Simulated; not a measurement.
# Calculations on Cr2B3

**1. Relaxation**

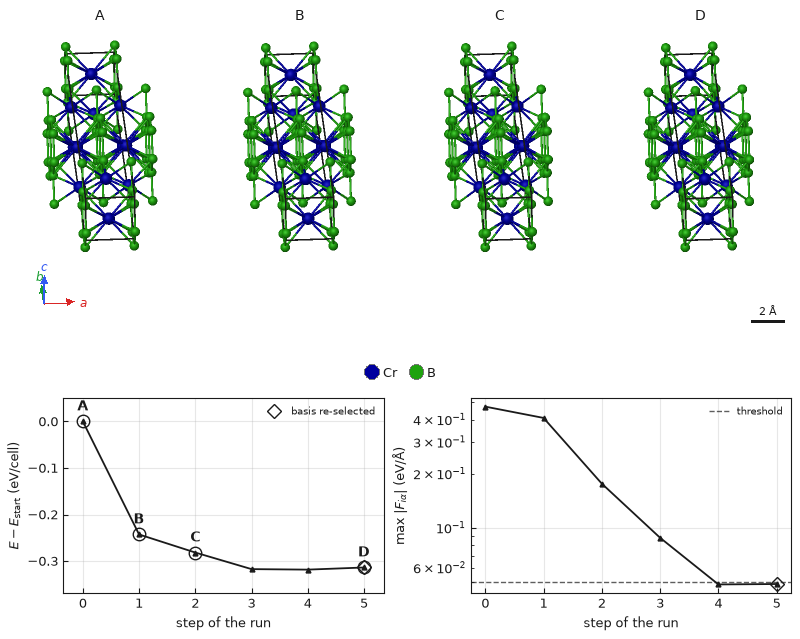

Frames of a relaxation of a crystal of Cr₂B₃ (set up in Cmcm) (coarse preliminary run), marked on the history of the run. Style: ball-and-stick. Shown: the conventional cell (2 times the calculation's cell), from a free direction. Lengths and directions refer to the drawn axes.

Theory: DFT PBEsol, scalar-relativistic, plane waves, PAW. (plane-wave cutoff 420 eV; k-point mesh 6 × 6 × 6; occupations gaussian; smearing width 0.1 eV; collinear spin; cell and atoms relaxed; force threshold 0.05 eV/Å; at most 80 steps)

### What happens along the run?

The largest moves relative to the cell, 0.031 Å, are those of B atoms. Largest moves by element: B 0.031 Å, Cr 0.015 Å. The volume changes by −5.6 %, with a 3.026 → 2.891 Å (−4.5 %), b 18.115 → 18.022 Å (−0.5 %), c 2.954 → 2.936 Å (−0.6 %). Among the contacts that change: B–Cr 2.160 → 2.094 Å, B–Cr 2.195 → 2.129 Å, B–Cr 2.304 → 2.246 Å, B–Cr 2.292 → 2.237 Å. The space group stays Cmcm (No. 63). Over 4 accepted moves (5 points after the start) the energy falls by 0.314 eV per cell of the calculation. The largest force component goes from 0.47 to 0.049 eV/Å. The pressure goes from −14.46 to −0.14 GPa. The SCF was repeated once at an unchanged geometry on a basis and grid sized afresh for the cell, which shifted the energy by 4.6 meV per cell of the calculation at most. The program noted that the starting moments weren't kept. From step 0 to 1: volume −3.4 %, energy −0.243 eV per cell of the calculation. From step 1 to 2: Cr atoms move most (0.02 Å), volume −4.0 %, energy −38.9 meV per cell of the calculation. From step 2 to 5: B atoms move most (0.02 Å), volume +1.8 %, energy −32.1 meV per cell of the calculation.

```
step  E − E(0), meV/atom  largest force component, eV/Å  pressure, GPa  volume, Å³/atom                      note
   0                0.00                         0.4718         -14.46            8.098                          
   1              -24.29                         0.4083          -6.46            7.824                          
   2              -28.17                         0.1758           5.44            7.513                          
   3              -31.74                         0.0879          -0.03            7.647                          
   4              -31.84                         0.0483          -0.08            7.648                          
   5              -31.39                         0.0486          -0.14            7.648  same geometry, new basis
```

**2. Scan**

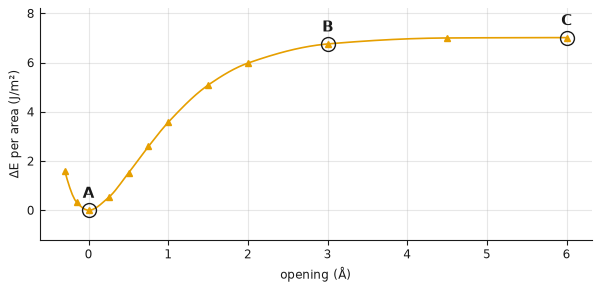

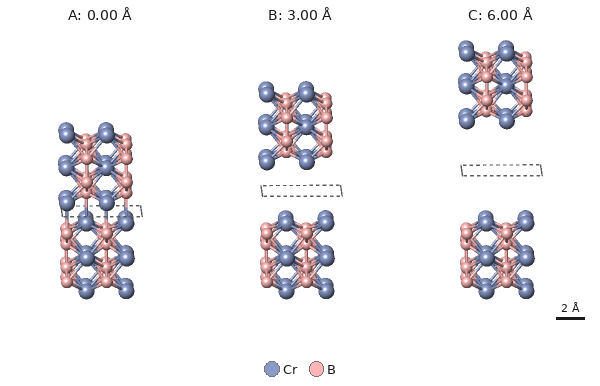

Energy scan for crystalline Cr2B3 (Cmcm), in which the crystal is pulled apart rigidly along the normal of the (0 −1 0) plane of the conventional cell, at a cut between a plane of Cr below and one of Cr above, 1.70 Å apart. One cut stands in each cell, which starts 18.0 Å high; nothing is relaxed, and the dashed outline marks the cut. The lettered frames are marked on the plot. A ball-and-stick model of the layers on both sides of the cut, seen from the side, nearly along the cut plane.

These are results of DFT PBEsol, scalar-relativistic, plane waves, PAW, not measurements. Settings: plane-wave cutoff 420 eV; k-point mesh 13 × 13 × 3; occupations gaussian; smearing width 0.15 eV; no spin polarisation. Energies (free energies at the smearing named) are counted from the relaxed crystal.

What does the scan show?

At the widest opening, 6.00 Å, the energy has risen by 7.02 J/m², where the curve has levelled off: this is the ideal work of separation, the sum of the two unrelaxed surface energies of a slab 18.0 Å thick. The steepest rise lies between 0.50 Å and 0.75 Å, with a mean traction of about 43 GPa. Pressing the cut together by 0.30 Å costs 1.60 J/m².

**3. Scan**

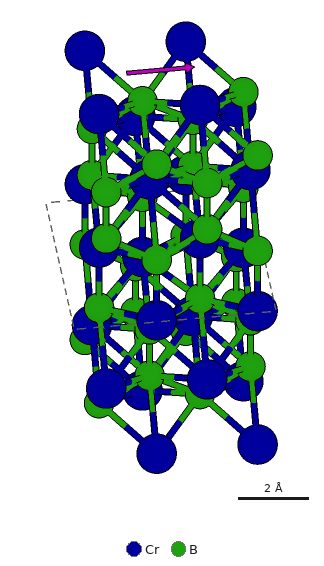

Energy scan for crystalline Cr$_{2}$B$_{3}$ (Cmcm), in which the crystal above a cut along the (0 −1 0) plane of the conventional cell (between a plane of Cr below and one of Cr above, 1.70 Å apart) is slid rigidly by fractions of an in-plane lattice vector 2.93 Å long (a generalised stacking fault). One cut stands in each cell, which starts 18.0 Å high; nothing is relaxed, and the dashed outline marks the cut, the arrow on top the direction of slip. The picture shows the perfect crystal around the cut (dashed). A ball-and-stick model of the layers on both sides of the cut, seen obliquely from above.

All numbers below come from DFT PBEsol, scalar-relativistic, plane waves, PAW. Set-up: plane-wave cutoff 420 eV; k-point mesh 13 × 13 × 3; occupations gaussian; smearing width 0.15 eV; no spin polarisation. Energies (free energies at the smearing named) are counted from the relaxed crystal.

The input:
```yaml
crystal:
  lattice:
    - [-2.8939120947, 0.0, 0.0]
    - [0.0, 0.0, -2.928844859]
    - [0.0, -18.0425395013, 0.0]
  atoms:
    - { symbol: Cr, position: [0.0, 0.25, 0.2969950457] }
    - { symbol: Cr, position: [0.5, 0.25, 0.7969950457] }
    - { symbol: Cr, position: [0.0, 0.75, 0.7030049543] }
    - { symbol: Cr, position: [0.5, 0.75, 0.2030049543] }
    - { symbol: Cr, position: [0.0, 0.25, 0.5718762656] }
    - { symbol: Cr, position: [0.5, 0.25, 0.0718762656] }
    - { symbol: Cr, position: [0.0, 0.75, 0.4281237344] }
    - { symbol: Cr, position: [0.5, 0.75, 0.9281237344] }
    - { symbol: B, position: [0.0, 0.25, 0.976316457] }
    - { symbol: B, position: [0.5, 0.25, 0.476316457] }
    - { symbol: B, position: [0.0, 0.75, 0.023683543] }
    - { symbol: B, position: [0.5, 0.75, 0.523683543] }
    - { symbol: B, position: [0.0, 0.25, 0.1729631702] }
    - { symbol: B, position: [0.5, 0.25, 0.6729631702] }
    - { symbol: B, position: [0.0, 0.75, 0.8270368298] }
    - { symbol: B, position: [0.5, 0.75, 0.3270368298] }
    - { symbol: B, position: [0.0, 0.25, 0.8809745529] }
    - { symbol: B, position: [0.5, 0.25, 0.3809745529] }
    - { symbol: B, position: [0.0, 0.75, 0.1190254471] }
    - { symbol: B, position: [0.5, 0.75, 0.6190254471] }
basis:
  ecutwfc: 420
kpoints:
  mp_grid: { grid: [13, 13, 3] }
hamiltonian:
  xc: pbesol
scf:
  occupations: { method: gaussian, width: 0.15 }
output:
  forces: true
  stress: true
  eigenvalues: true
  write_density: true
  write_potential: true
  elf: true
  volumetric_format: npy
```

Run as
```bash
dft run input.yaml --threads 2 --pin off --max-ram 5120MiB --backend cpu --events-out ev --progress --plain --runs-dir out
```

> Predict the energy profile (the slip: 0.00, 0.10, 0.20, 0.30, 0.40, 0.50, 0.60, 0.70, 0.80, 0.90, 1.00).

| slip (fraction of the lattice vector) | γ (mJ/m²) |
| --- | --- |
| 0.00 | 0 |
| 0.10 | 337 |
| 0.20 | 1244 |
| 0.30 | 2466 |
| 0.40 | 3556 |
| 0.50 | 3988 |
| 0.60 | 3556 |
| 0.70 | 2466 |
| 0.80 | 1244 |
| 0.90 | 337 |
| 1.00 | 0 |

Points that are alike by symmetry were computed once.

The curve starts and ends at zero, since a full lattice vector restores the crystal. Its highest computed point is 3988 mJ/m² at slip 0.50, which the unstable stacking-fault energy of this rigid path equals or slightly exceeds. No local minimum shows among the points, so there is no metastable fault on this line. The path is symmetric about half-way. Relaxation across the fault would lower the values.

Wall-clock times, where recorded: PBEsol single point (17 runs, 20 atoms), 48 to 90 s each; PBEsol cell relaxation (10 atoms), 2.1 min. They ran on 2 threads of Arm Neoverse V1. Each time covers all that its run computed. The hosts were shared, so the times are rough. The program was a development build.
